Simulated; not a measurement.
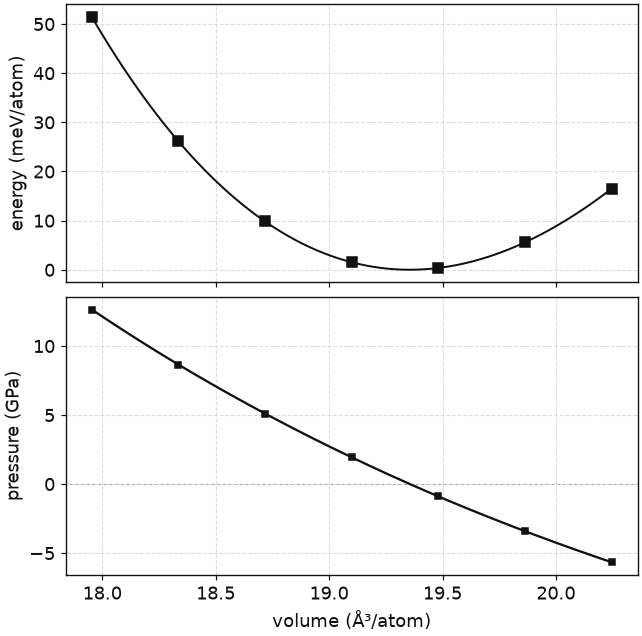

The plot gives the computed energy and pressure against volume for LaAs₂Ru₂, space group I4/mmm (No. 139).

Cell as given: a = 6.212 Å, b = 6.212 Å, c = 6.212 Å, α = 140.67°, β = 140.67°, γ = 56.83°; 5 atoms.

Method: plane-wave DFT, no spin polarisation; energies at scaled volumes of the given cell, shape and fractions fixed, counted from the fit's minimum, third-order Birch-Murnaghan fit. Level: PBE.

- k mesh: 9×9×9
- occupations: Fermi–Dirac
- smearing width: 0.05 eV
- potentials: built-in PAW
- wave cutoff: 420 eV
- density cutoff: 1680 eV

Give the values behind the plot as a table.

```tsv
volume (Å³/atom)	energy (meV/atom)	pressure (GPa)
17.95	51.41	12.64
18.34	26.13	8.65
18.72	9.82	5.10
19.10	1.52	1.93
19.48	0.36	-0.90
19.86	5.57	-3.42
20.25	16.47	-5.67
```

Caveats: the atomic fractions, and in a volume scan the shape, are frozen while scaling, which makes layered, chain and framework solids too stiff.

Timing: the PBE equation of state behind this (5 atoms in its input) took 77 s on 2 threads of Arm Neoverse V1. The host was shared with other jobs. The program was a development build.
